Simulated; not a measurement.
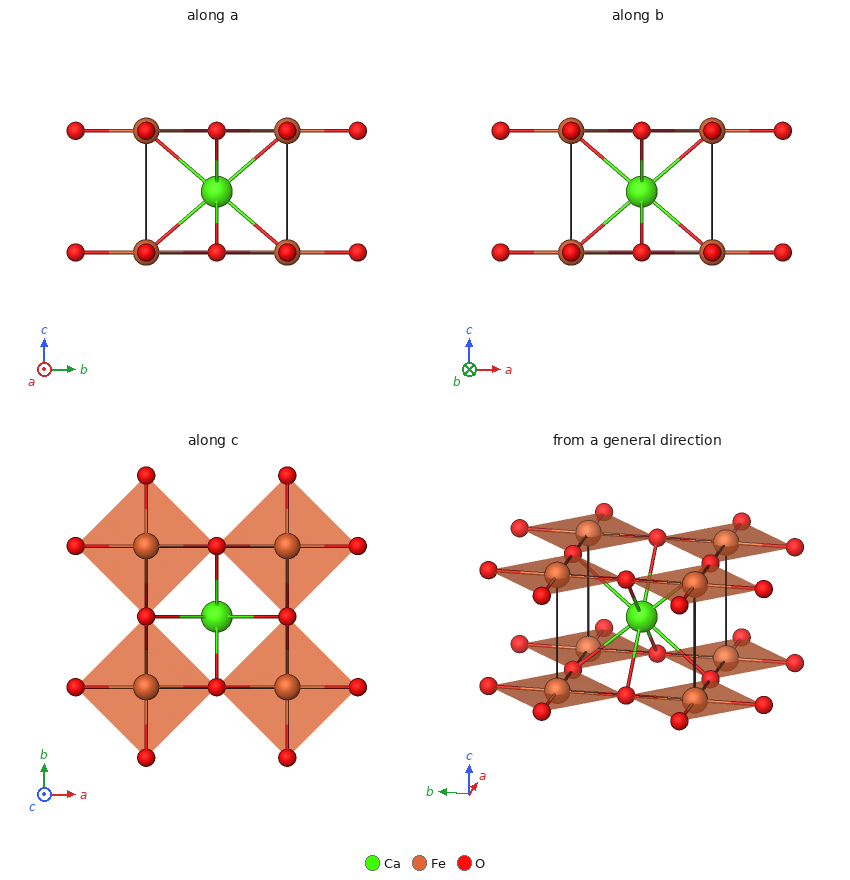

Polyhedral drawing of the structure, looking along the a axis, along the b axis, along the c axis and from a general direction. The conventional unit cell is outlined; an atom on or near a face, edge or corner is repeated at each equivalent position. Some neighbours outside the box are added.

The composition is CaFeO$_{2}$.

Q: What surrounds each Ca atom?

A: Eight O in a distorted cubic arrangement.

Q: Is the bonded network molecular, chain-like, layered or three-dimensional?

A: With all bonds counted the structure is a three-dimensional framework. Leaving out the bonds to Ca, what remains is FeO2 layers parallel to (001).

Q: Describe the polyhedral units and how they are joined.

A: The polyhedra are FeO4 squares; they share corners.

The structure was taken from a structure as deposited in the Crystallography Open Database. Earlier steps of the study may have refined or changed the cell and positions. It was the input of a calculation with the program.

At this level of theory the cell isn't at rest (stretched, at -14 GPa), so its distances can differ from those at equilibrium, the more so the softer the solid.

The LDA+U single point behind this (4 atoms in its input) took 12 s (wall time) on one thread (processor not recorded). The command was `dft run input.yaml --threads 1 --pin off --max-ram 1331MiB --backend cpu --events-out ev --progress --plain --runs-dir out`. The program was a development build.
